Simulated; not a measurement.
# Al₁₁CrGa₁₂As₂₄: single-point calculation (part 2 of 3)

The same run, continued: Al₁₁CrGa₁₂As₂₄ (defect cell, 48 atoms in the cell); DFT, PBE, plane waves, PAW, spin-polarised; cutoff 420 eV, 2×2×2 k-mesh, Gaussian smearing of 0.01 eV, collinear spins. The structure derives from a Materials Project entry. Some settings of this run were made unusual or wrong on purpose.

**Output, continued**
```
SCF iter   1: F=—  HF=-171255.998195 eV  |F-HF|=—  |Δ(HF+E_count)|=         —  Δρ=2.99e-2 (↑1.85e-2 ↓2.99e-2)  dr2=2.50e1  dr2_m=1.81e0  M=3.000 μB ∫|m|=3.174 μB  β_m=0.30  ethr=3.10e-3  ⟨swp⟩=5.5  Hψ=9120  notcnv=0  defer=125
Mixer restart at iter 1: flushing history
preconditioner: auto → Resta (q_TF=auto, 2.428 Å⁻¹)  ε∞=3.8  [insulator: Δε(μ)=0.062 eV  Ē_g=11.796 eV  σ=0.010 eV  W_gap=1.00  n_scr=272 (ndim 8)  ℏωp=19.6 eV  f_vac=0.000  D(μ)=0.00/eV (n_scr^D=0)  ε∞_Penn≈3.8]
spin=Collinear: Resta preconditioning applied to the charge; magnetization (m = ρ↑ − ρ↓) channel mixes plain (no charge-response kernel on spin).
SCF iter   2: F=—  HF=-171253.681294 eV  |F-HF|=—  |Δ(HF+E_count)|=    2.32e0  Δρ=2.04e-2 (↑1.99e-2 ↓2.04e-2)  dr2=8.97e0  dr2_m=2.36e0  M=3.000 μB ∫|m|=3.485 μB  β_m=0.52  ethr=3.10e-3  ⟨swp⟩=3.0  Hψ=5454  notcnv=0  defer=407
SCF iter   3: F=—  HF=-171251.897352 eV  |F-HF|=—  |Δ(HF+E_count)|=    1.78e0  Δρ=9.15e-3 (↑6.21e-3 ↓9.15e-3)  dr2=2.67e0  dr2_m=8.07e-2  M=3.000 μB ∫|m|=3.571 μB  β_m=0.55  ethr=1.59e-3  ⟨swp⟩=3.2  Hψ=5247  notcnv=0  defer=407
SCF iter   4: F=—  HF=-171251.662810 eV  |F-HF|=—  |Δ(HF+E_count)|=   2.35e-1  Δρ=2.23e-3 (↑2.23e-3 ↓1.48e-3)  dr2=1.48e-1  dr2_m=8.38e-3  M=3.000 μB ∫|m|=3.925 μB  β_m=0.61  ethr=4.74e-4  ⟨swp⟩=3.0  Hψ=5160  notcnv=0  defer=404
SCF iter   5: F=—  HF=-171251.689631 eV  |F-HF|=—  |Δ(HF+E_count)|=         —  Δρ=7.31e-4 (↑7.31e-4 ↓6.96e-4)  dr2=2.93e-2  dr2_m=3.17e-4  M=3.000 μB ∫|m|=3.947 μB  β_m=0.61  ethr=2.62e-5  ⟨swp⟩=3.0  Hψ=5296  notcnv=0  defer=405
SCF iter   6: F=—  HF=-171251.707061 eV  |F-HF|=—  |Δ(HF+E_count)|=   1.74e-2  Δρ=3.75e-4 (↑3.75e-4 ↓2.90e-4)  dr2=6.53e-3  dr2_m=2.28e-4  M=3.000 μB ∫|m|=3.967 μB  β_m=0.80  ethr=5.21e-6  ⟨swp⟩=2.0  Hψ=4077  notcnv=0  defer=406
SCF iter   7: F=—  HF=-171251.715299 eV  |F-HF|=—  |Δ(HF+E_count)|=   8.24e-3  Δρ=2.02e-4 (↑2.02e-4 ↓1.22e-4)  dr2=1.26e-3  dr2_m=6.07e-5  M=3.000 μB ∫|m|=3.978 μB  β_m=0.75  ethr=1.16e-6  ⟨swp⟩=2.0  Hψ=4354  notcnv=0  defer=406
SCF iter   8: F=—  HF=-171251.716054 eV  |F-HF|=—  |Δ(HF+E_count)|=   7.55e-4  Δρ=5.97e-5 (↑5.97e-5 ↓5.71e-5)  dr2=1.32e-4  dr2_m=8.21e-7  M=3.000 μB ∫|m|=3.984 μB  β_m=0.74  ethr=2.24e-7  ⟨swp⟩=2.0  Hψ=5018  notcnv=0  defer=406
SCF iter   9: F=—  HF=-171251.716182 eV  |F-HF|=—  |Δ(HF+E_count)|=   1.29e-4  Δρ=2.47e-5 (↑2.47e-5 ↓1.53e-5)  dr2=2.51e-5  dr2_m=8.35e-7  M=3.000 μB ∫|m|=3.984 μB  β_m=0.79  ethr=2.34e-8  ⟨swp⟩=2.0  Hψ=4732  notcnv=0  defer=406
SCF iter  10: F=—  HF=-171251.716231 eV  |F-HF|=—  |Δ(HF+E_count)|=   4.82e-5  Δρ=5.08e-6 (↑5.08e-6 ↓4.20e-6)  dr2=2.14e-6  dr2_m=2.41e-8  M=3.000 μB ∫|m|=3.983 μB  β_m=0.85  ethr=4.45e-9  ⟨swp⟩=2.0  Hψ=4956  notcnv=0  defer=406
SCF iter  11: F=—  HF=-171251.716232 eV  |F-HF|=—  |Δ(HF+E_count)|=   1.08e-6  Δρ=2.78e-6 (↑2.78e-6 ↓1.67e-6)  dr2=3.19e-7  dr2_m=1.66e-8  M=3.000 μB ∫|m|=3.982 μB  β_m=0.83  ethr=3.81e-10  ⟨swp⟩=2.0  Hψ=4300  notcnv=0  defer=406
SCF iter  12: F=—  HF=-171251.716232 eV  |F-HF|=—  |Δ(HF+E_count)|=   1.34e-7  Δρ=1.41e-6 (↑1.41e-6 ↓9.32e-7)  dr2=5.89e-8  dr2_m=1.64e-9  M=3.000 μB ∫|m|=3.982 μB  β_m=0.78  ethr=5.67e-11  ⟨swp⟩=2.0  Hψ=4964  notcnv=0  defer=406
SCF iter  13: F=—  HF=-171251.716232 eV  |F-HF|=—  |Δ(HF+E_count)|=   2.85e-8  Δρ=3.56e-7 (↑3.56e-7 ↓3.28e-7)  dr2=9.45e-9  dr2_m=4.61e-11  M=3.000 μB ∫|m|=3.982 μB  β_m=0.84  ethr=1.05e-11  ⟨swp⟩=2.0  Hψ=4964  notcnv=0  defer=406
SCF iter  14: F=—  HF=-171251.716232 eV  |F-HF|=—  |Δ(HF+E_count)|=   1.04e-8  Δρ=2.06e-7 (↑2.06e-7 ↓1.99e-7)  dr2=2.36e-9  dr2_m=1.30e-11  M=3.000 μB ∫|m|=3.982 μB  β_m=0.72  ethr=1.68e-12  ⟨swp⟩=2.0  Hψ=4956  notcnv=0  defer=406
SCF iter  15: F=—  HF=-171251.716232 eV  |F-HF|=—  |Δ(HF+E_count)|=  2.33e-10  Δρ=9.13e-8 (↑9.13e-8 ↓7.60e-8)  dr2=4.52e-10  dr2_m=7.07e-12  M=3.000 μB ∫|m|=3.982 μB  β_m=0.79  ethr=4.18e-13 (applied; sched 1.00e-12)  ⟨swp⟩=2.0  Hψ=4788  notcnv=0  defer=406
SCF iter  16: F=—  HF=-171251.716232 eV  |F-HF|=—  |Δ(HF+E_count)|=  4.37e-10  Δρ=5.43e-8 (↑5.43e-8 ↓3.46e-8)  dr2=1.20e-10  dr2_m=2.45e-12  M=3.000 μB ∫|m|=3.982 μB  β_m=0.76  ethr=8.02e-14 (applied; sched 1.00e-12)  ⟨swp⟩=2.0  Hψ=4964  notcnv=0  defer=406
SCF iter  17: F=—  HF=-171251.716232 eV  |F-HF|=—  |Δ(HF+E_count)|=  5.82e-11  Δρ=1.60e-8 (↑1.60e-8 ↓1.17e-8)  dr2=7.91e-12  dr2_m=5.72e-13  M=3.000 μB ∫|m|=3.982 μB  β_m=0.69  ethr=2.14e-14 (applied; sched 1.00e-12)  ⟨swp⟩=2.0  Hψ=4964  notcnv=0  defer=406
SCF iter  18: F=—  HF=-171251.716232 eV  |F-HF|=—  |Δ(HF+E_count)|=  2.91e-11  Δρ=7.96e-9 (↑7.96e-9 ↓7.44e-9)  dr2=1.79e-12  dr2_m=1.09e-13  M=3.000 μB ∫|m|=3.982 μB  β_m=0.66  ethr=1.40e-15 (applied; sched 1.00e-12)  ⟨swp⟩=2.0  Hψ=4956  notcnv=0  defer=406
SCF iter  19: F=—  HF=-171251.716232 eV  |F-HF|=—  |Δ(HF+E_count)|=    0.00e0  Δρ=2.50e-9 (↑2.50e-9 ↓2.27e-9)  dr2=2.92e-13  dr2_m=1.19e-14  M=3.000 μB ∫|m|=3.982 μB  β_m=0.68  ethr=3.18e-16 (applied; sched 1.00e-12)  ⟨swp⟩=2.0  Hψ=4956  notcnv=0  defer=406
SCF iter  20: F=—  HF=-171251.716232 eV  |F-HF|=—  |Δ(HF+E_count)|=  5.82e-11  Δρ=3.79e-9 (↑3.79e-9 ↓1.12e-9)  dr2=3.19e-13  dr2_m=2.38e-14  M=3.000 μB ∫|m|=3.982 μB  β_m=0.63  ethr=5.18e-17 (applied; sched 1.00e-12)  ⟨swp⟩=2.0  Hψ=4964  notcnv=0  defer=406
SCF iter  21: F=—  HF=-171251.716232 eV  |F-HF|=—  |Δ(HF+E_count)|=  5.82e-11  Δρ=1.11e-9 (↑1.11e-9 ↓5.46e-10)  dr2=2.73e-14  dr2_m=2.24e-15  M=3.000 μB ∫|m|=3.982 μB  β_m=0.57  ethr=5.66e-17 (applied; sched 1.00e-12)  ⟨swp⟩=2.0  Hψ=4964  notcnv=0  defer=406
SCF iter  22: F=—  HF=-171251.716232 eV  |F-HF|=—  |Δ(HF+E_count)|=    0.00e0  Δρ=3.30e-10 (↑3.30e-10 ↓2.82e-10)  dr2=4.39e-15  dr2_m=2.11e-16  M=3.000 μB ∫|m|=3.982 μB  β_m=0.73  ethr=4.85e-18 (applied; sched 1.00e-12)  ⟨swp⟩=2.0  Hψ=4964  notcnv=0  defer=406
SCF iter  23: F=—  HF=-171251.716232 eV  |F-HF|=—  |Δ(HF+E_count)|=  2.91e-11  Δρ=3.29e-10 (↑3.29e-10 ↓9.43e-11)  dr2=2.26e-15  dr2_m=2.03e-16  M=3.000 μB ∫|m|=3.982 μB  β_m=0.78  ethr=9.19e-19 (applied; sched 1.00e-12)  ⟨swp⟩=2.0  Hψ=4964  notcnv=0  defer=406
SCF iter  24: F=—  HF=-171251.716232 eV  |F-HF|=—  |Δ(HF+E_count)|=  2.91e-11  Δρ=9.87e-11 (↑9.87e-11 ↓3.78e-11)  dr2=2.61e-16  dr2_m=1.67e-17  M=3.000 μB ∫|m|=3.982 μB  β_m=0.71  ethr=9.19e-19 (applied; sched 1.00e-12)  ⟨swp⟩=2.0  Hψ=4951  notcnv=0  defer=406
SCF iter  25: F=—  HF=-171251.716232 eV  |F-HF|=—  |Δ(HF+E_count)|=  2.91e-11  Δρ=3.16e-11 (↑3.16e-11 ↓1.88e-11)  dr2=2.67e-17  dr2_m=1.30e-18  M=3.000 μB ∫|m|=3.982 μB  β_m=0.75  ethr=9.19e-19 (applied; sched 1.00e-12)  ⟨swp⟩=1.5  Hψ=2733  notcnv=0  defer=406
SCF iter  26: F=—  HF=-171251.716232 eV  |F-HF|=—  |Δ(HF+E_count)|=  8.73e-11  Δρ=1.27e-11 (↑1.27e-11 ↓8.89e-12)  dr2=5.26e-18  dr2_m=1.79e-19  M=3.000 μB ∫|m|=3.982 μB  β_m=0.83  ethr=9.19e-19 (applied; sched 1.00e-12)  ⟨swp⟩=1.0  Hψ=2712  notcnv=0  defer=406
SCF iter  27: F=—  HF=-171251.716232 eV  |F-HF|=—  |Δ(HF+E_count)|=    0.00e0  Δρ=4.47e-12 (↑4.47e-12 ↓3.70e-12)  dr2=6.64e-19  dr2_m=1.06e-20  M=3.000 μB ∫|m|=3.982 μB  β_m=0.70  ethr=9.19e-19 (applied; sched 1.00e-12)  ⟨swp⟩=1.0  Hψ=2712  notcnv=0  defer=406
SCF iter  28: F=—  HF=-171251.716232 eV  |F-HF|=—  |Δ(HF+E_count)|=  5.82e-11  Δρ=8.51e-11 (↑8.51e-11 ↓8.42e-11)  dr2=3.41e-16  dr2_m=1.23e-18  M=3.000 μB ∫|m|=3.982 μB  β_m=0.70  ethr=9.19e-19 (applied; sched 1.00e-12)  ⟨swp⟩=2.0  Hψ=4228  notcnv=0  defer=406
SCF iter  29: F=—  HF=-171251.716232 eV  |F-HF|=—  |Δ(HF+E_count)|=    0.00e0  Δρ=8.57e-11 (↑8.57e-11 ↓8.45e-11)  dr2=3.46e-16  dr2_m=1.27e-18  M=3.000 μB ∫|m|=3.982 μB  β_m=0.63  ethr=9.19e-19 (applied; sched 1.00e-12)  ⟨swp⟩=1.0  Hψ=2712  notcnv=0  defer=406
SCF iter  30: F=—  HF=-171251.716232 eV  |F-HF|=—  |Δ(HF+E_count)|=    0.00e0  Δρ=8.39e-11 (↑8.39e-11 ↓8.33e-11)  dr2=3.29e-16  dr2_m=1.16e-18  M=3.000 μB ∫|m|=3.982 μB  β_m=0.81  ethr=9.19e-19 (applied; sched 1.00e-12)  ⟨swp⟩=1.0  Hψ=2712  notcnv=0  defer=406
SCF iter  31: F=—  HF=-171251.716232 eV  |F-HF|=—  |Δ(HF+E_count)|=    0.00e0  Δρ=7.27e-11 (↑7.19e-11 ↓7.27e-11)  dr2=2.14e-16  dr2_m=1.31e-18  M=3.000 μB ∫|m|=3.982 μB  β_m=0.91  ethr=9.19e-19 (applied; sched 1.00e-12)  ⟨swp⟩=1.0  Hψ=2712  notcnv=0  defer=406
SCF iter  32: F=—  HF=-171251.716232 eV  |F-HF|=—  |Δ(HF+E_count)|=  2.91e-11  Δρ=8.34e-11 (↑8.34e-11 ↓8.21e-11)  dr2=3.28e-16  dr2_m=1.16e-18  M=3.000 μB ∫|m|=3.982 μB  β_m=0.89  ethr=9.19e-19 (applied; sched 1.00e-12)  ⟨swp⟩=1.0  Hψ=2712  notcnv=0  defer=406
SCF iter  33: F=—  HF=-171251.716232 eV  |F-HF|=—  |Δ(HF+E_count)|=    0.00e0  Δρ=7.47e-11 (↑7.47e-11 ↓7.44e-11)  dr2=2.59e-16  dr2_m=9.61e-19  M=3.000 μB ∫|m|=3.982 μB  β_m=0.93  ethr=9.19e-19 (applied; sched 1.00e-12)  ⟨swp⟩=1.0  Hψ=2712  notcnv=0  defer=406
SCF iter  34: F=—  HF=-171251.716232 eV  |F-HF|=—  |Δ(HF+E_count)|=  2.91e-11  Δρ=6.66e-11 (↑6.66e-11 ↓6.62e-11)  dr2=2.10e-16  dr2_m=6.94e-19  M=3.000 μB ∫|m|=3.982 μB  β_m=0.96  ethr=9.19e-19 (applied; sched 1.00e-12)  ⟨swp⟩=1.0  Hψ=2712  notcnv=0  defer=406
SCF iter  35: F=—  HF=-171251.716232 eV  |F-HF|=—  |Δ(HF+E_count)|=    0.00e0  Δρ=6.53e-11 (↑6.53e-11 ↓6.44e-11)  dr2=2.02e-16  dr2_m=7.81e-19  M=3.000 μB ∫|m|=3.982 μB  β_m=0.98  ethr=9.19e-19 (applied; sched 1.00e-12)  ⟨swp⟩=1.0  Hψ=2712  notcnv=0  defer=406
SCF iter  36: F=—  HF=-171251.716232 eV  |F-HF|=—  |Δ(HF+E_count)|=    0.00e0  Δρ=7.25e-12 (↑7.25e-12 ↓3.40e-12)  dr2=1.21e-18  dr2_m=8.06e-20  M=3.000 μB ∫|m|=3.982 μB  β_m=0.77  ethr=9.19e-19 (applied; sched 1.00e-12)  ⟨swp⟩=1.0  Hψ=2712  notcnv=0  defer=406
SCF iter  37: F=—  HF=-171251.716232 eV  |F-HF|=—  |Δ(HF+E_count)|=  5.82e-11  Δρ=1.75e-12 (↑1.75e-12 ↓1.37e-12)  dr2=1.17e-19  dr2_m=5.80e-21  M=3.000 μB ∫|m|=3.982 μB  β_m=0.63  ethr=9.19e-19 (applied; sched 1.00e-12)  ⟨swp⟩=1.0  Hψ=2712  notcnv=0  defer=406
SCF iter  38: F=—  HF=-171251.716232 eV  |F-HF|=—  |Δ(HF+E_count)|=  5.82e-11  Δρ=8.37e-13 (↑8.37e-13 ↓6.61e-13)  dr2=3.18e-20  dr2_m=9.51e-22  M=3.000 μB ∫|m|=3.982 μB  β_m=0.73  ethr=9.19e-19 (applied; sched 1.00e-12)  ⟨swp⟩=1.0  Hψ=2712  notcnv=0  defer=406
SCF iter  39: F=—  HF=-171251.716232 eV  |F-HF|=—  |Δ(HF+E_count)|=    0.00e0  Δρ=7.65e-13 (↑7.65e-13 ↓3.58e-13)  dr2=1.89e-20  dr2_m=8.57e-22  M=3.000 μB ∫|m|=3.982 μB  β_m=0.84  ethr=9.19e-19 (applied; sched 1.00e-12)  ⟨swp⟩=1.0  Hψ=2712  notcnv=0  defer=406
SCF iter  40: F=-171251.716232 eV  HF=-171251.716232 eV  |F-HF|=2.91e-11  |Δ(HF+E_count)|=    0.00e0  Δρ=2.10e-13 (↑2.10e-13 ↓1.35e-13)  dr2=1.58e-21  dr2_m=5.59e-23  M=3.000 μB ∫|m|=3.982 μB  ethr=1.00e-12  ⟨swp⟩=8.6  Hψ=12097  notcnv=0
SCF 1 converged in 40 iterations: F = -171251.716232 eV  dr2 = 1.58e-21
  greatest PAW one-centre occupation: 1.000 electrons in one spin orbital (limit 2), on the Cr atom at site 0 (counted from 0), in its partial waves of l = 0
```

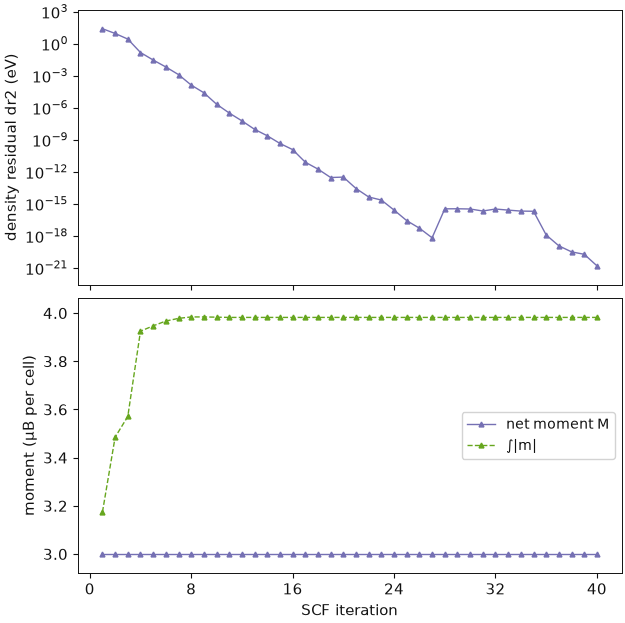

Fig. 1: Convergence of the self-consistent field: density residual dr2 and magnetic moment against the SCF iteration. The residual comes down, with one marked jump up, by a factor of about 500, at step 28. The net moment stays at 3.0 μB per cell.

```
SCF converged after 40 iterations
Magnetization: 3.0000 μB (283.0000 up, 280.0000 down)
Absolute magnetization: 3.9707 μB (∫|ρ↑−ρ↓|, with the PAW one-centre terms)
Spin contamination: 0.3135 ħ² per cell (⟨S²⟩ above its minimum at these occupations)
```

The run behind this (48 atoms in its input) needed 4.9 min on 4 threads of Intel Xeon 6975P-C (Granite Rapids), with a peak memory of 7.1 GiB. Launch command: `dft run input.yaml --threads 4 --pin off --max-ram 10240MiB --backend cpu --events-out ev --progress --plain --runs-dir out`. The host was shared with other jobs. The program was a development build.
